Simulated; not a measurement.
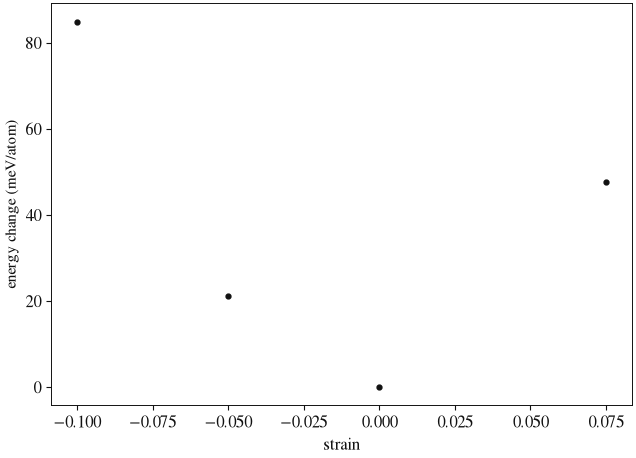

The picture above shows the energy change against strain for Ru, space group P6_3/mmc (No. 194).

The given structure:
```xyz
2
Lattice="2.7200 0.0000 0.0000 -1.3600 2.3556 0.0000 0.0000 0.0000 4.2968" Properties=species:S:1:pos:R:3 pbc="T T T"
Ru    0.0000    1.5704    1.0742
Ru    1.3600    0.7852    3.2226
```

Calculation: homogeneous strain of a crystal along one Voigt pattern with engineering shear, fractional coordinates fixed, by plane-wave density functional theory with PAW datasets, free energies less that of the undisturbed cell, pressure positive in compression; scalar-relativistic. Level: PBE, no spin polarisation.

```json
{"setting": "wave cutoff", "value": "420 eV"}
{"setting": "k mesh", "value": "24×24×14"}
{"setting": "occupations", "value": "Gaussian"}
{"setting": "smearing width", "value": "0.15 eV"}
{"setting": "k shift", "value": "(0, 0, 0) (mesh steps)"}
{"setting": "start", "value": "relaxed"}
{"setting": "strain pattern", "value": "(0, 0, 0, 0, 0, 1) (xx yy zz yz xz xy with engineering shear)"}
```

From this curve and the settings, what does the calculation give for the tensile stress summed over the strain pattern and pressure at the same points?

The tensile stress summed over the strain pattern rises from −19.6 GPa at strain −0.100 to 14.7 GPa at 0.075, and changes sign near 0.000. The pressure goes from 3.176 GPa at strain −0.100 to 1.808 GPa at 0.075, not monotonically, with a low of 0.062 GPa at 0.000.

```csv
strain,tensile stress summed over the strain pattern (GPa),pressure (GPa)
-0.100,-19.6,3.176
-0.050,-9.8,0.837
0.000,0.0,0.062
0.075,14.7,1.808
```

Run times: 4 of the runs behind this (PBE single point; inputs of 2 atoms) needed 26 s to 2.7 min of wall time each, on one thread of Intel Xeon at 2.5 GHz (Skylake/Cascade Lake). Launch command: `dft run input.yaml --threads 1 --pin off --max-ram 2560MiB --backend cpu --events-out ev --progress --plain --runs-dir out`. The hosts were shared, and the program was a development build.
